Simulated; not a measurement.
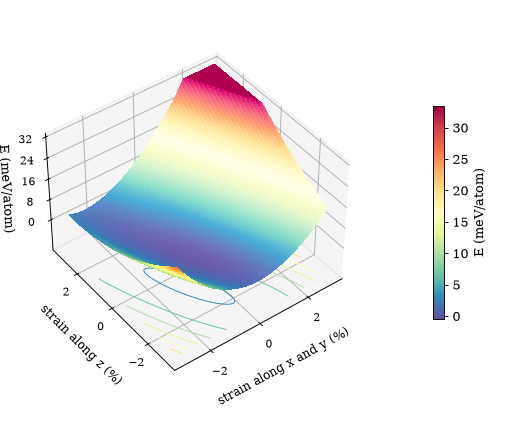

Energy landscape of ScAl (Pm-3m, No. 221; 2 atoms in the cell). 
- The cell is strained homogeneously, by one strain along x and y and another along z, with fractional coordinates fixed (x, y and z along the cube axes).
- The first coordinate is: strain along x and y; the second: strain along z.
- Grid: 5 × 5 points.
- Points are written as (first, second).
- Energies: meV/atom, counted from the lowest grid point.
- The reference cell is the one listed in the database, not relaxed at this level.
- Theory: DFT PBEsol, scalar-relativistic, plane waves, PAW. Settings: cutoff 420 eV, k-mesh 14×14×14, gaussian smearing 0.15 eV, no spin polarisation.

Drawn: a relief with its contours projected below, the highest walls cut off. Between grid points the surface is interpolated. 

Q: What does the map say about the system?

A: The lowest grid point is at (−1.5 %, 0.0 %). The bottom of the well lies between grid points, at about (−0.8 %, −0.8 %), about 0.44 meV/atom lower on the interpolated surface. No other kind of well shows on this grid. The highest grid point, (3.0 %, 3.0 %), lies 54.2 meV/atom above the lowest.
